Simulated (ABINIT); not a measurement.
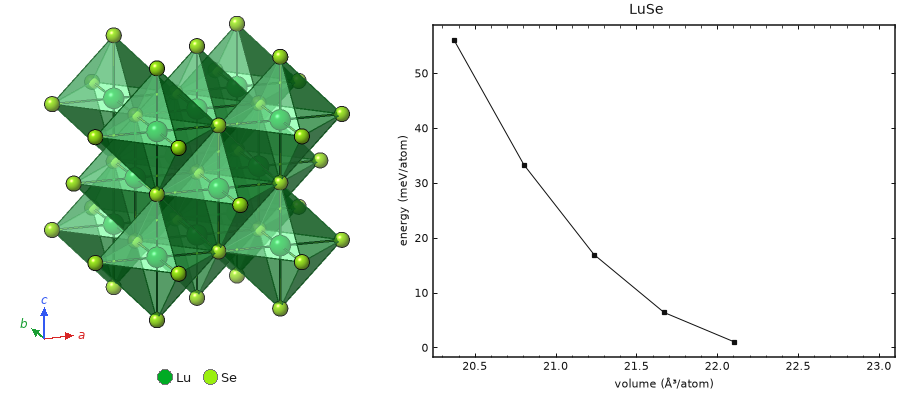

The plot gives the computed energy against volume for LuSe, space group Fm-3m (No. 225). The conventional cell is drawn beside the plot.

Starting cell:
```xyz
2
Lattice="0.0000 2.7880 2.7880 2.7880 0.0000 2.7880 2.7880 2.7880 0.0000" Properties=species:S:1:pos:R:3 pbc="T T T"
Lu    0.0000    0.0000    0.0000
Se    2.7880    2.7880    2.7880
```

Calculation (ABINIT 10.8.3): plane-wave DFT, no spin polarisation; energies at scaled volumes of the given cell, shape and fractions fixed, counted from the fit's minimum, third-order Birch-Murnaghan fit. Level: PBE.

```
       setting                               value
        k mesh                               6×6×6
   occupations                         Fermi–Dirac
smearing width                             0.05 eV
    potentials  PseudoDojo NC SR PBE v0.5 standard
   wave cutoff                             1361 eV
```

The points at volume 22.54 Å³/atom and 22.97 Å³/atom are left out of the plot. What values does the calculation give there?

```json
{"volume (Å³/atom)": "22.54", "energy (meV/atom)": "0.24"}
{"volume (Å³/atom)": "22.97", "energy (meV/atom)": "3.37"}
```

Caveats: pressures at fixed basis lie under the slope of the energies.

The PBE equation of state behind this (2 atoms in its input) took 12 min (wall time) on one thread of Intel Xeon Platinum 8375C (Ice Lake). The command was `abinit run.abi > log 2>&1`. The host was shared, so the time is rough.
